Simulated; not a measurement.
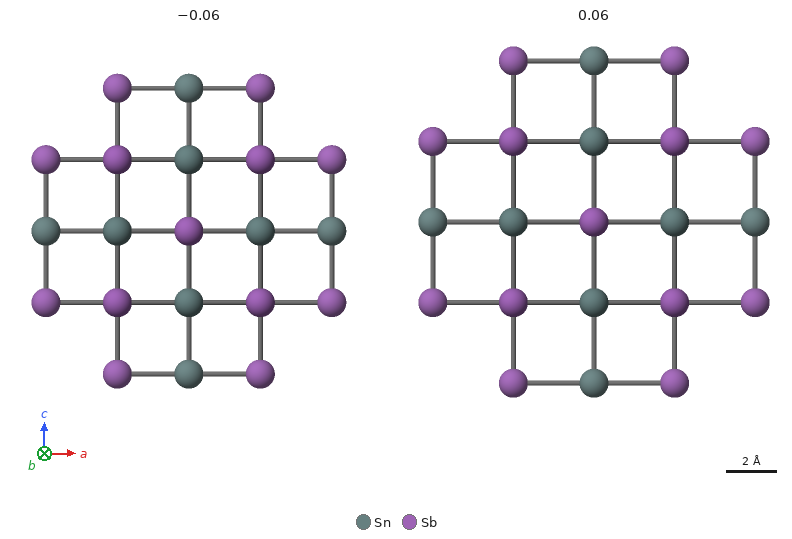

Crystalline SnSb (set up in Fm-3m), under equal strain along all axes (cell held, atoms fixed by symmetry), with energies (extrapolated to zero smearing) counted from the relaxed crystal, which is the row at zero. The picture shows the first and the last member. Style: ball-and-stick. Shown: the conventional cell (2 times the calculation's cell), along the b axis. Lengths and directions refer to the drawn axes.

Computed with an electronic-structure code: DFT PBEsol, scalar-relativistic, plane waves, PAW. Settings: plane-wave cutoff 420 eV; k-point mesh 10 × 10 × 8; occupations gaussian; smearing width 0.1 eV; no spin polarisation.

```tsv
strain	energy (meV/atom)	a (Å)
−0.06	213.36	5.722
−0.04	87.51	5.844
−0.02	20.35	5.965
0.0	0.00	6.087
0.02	?	?
0.04	64.24	6.331
0.06	135.05	6.452
```

Q: One row is withheld. What does the calculation give there?

A: A parabola through three neighbouring rows (0.0, 0.04, 0.06) gives, with Lagrange weights, (0.3333)(0.00) + (1.0000)(64.24) + (−0.3333)(135.05) = 19.23 meV/atom. The calculation gives 17.07 meV/atom (a = 6.209 Å). The estimate is 2.16 meV/atom too high. From the first member to the last: Sb–Sn 2.861 → 3.226 Å.

The whole series:

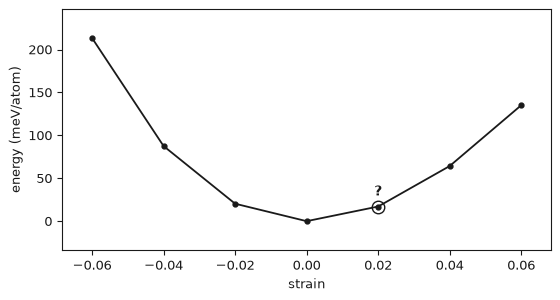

Time and hardware: 7 of the runs behind this (PBEsol single point; inputs of 4 atoms) took 23 to 34 s of wall time each (median 28 s), on one thread (processor not recorded). The program was a development build.
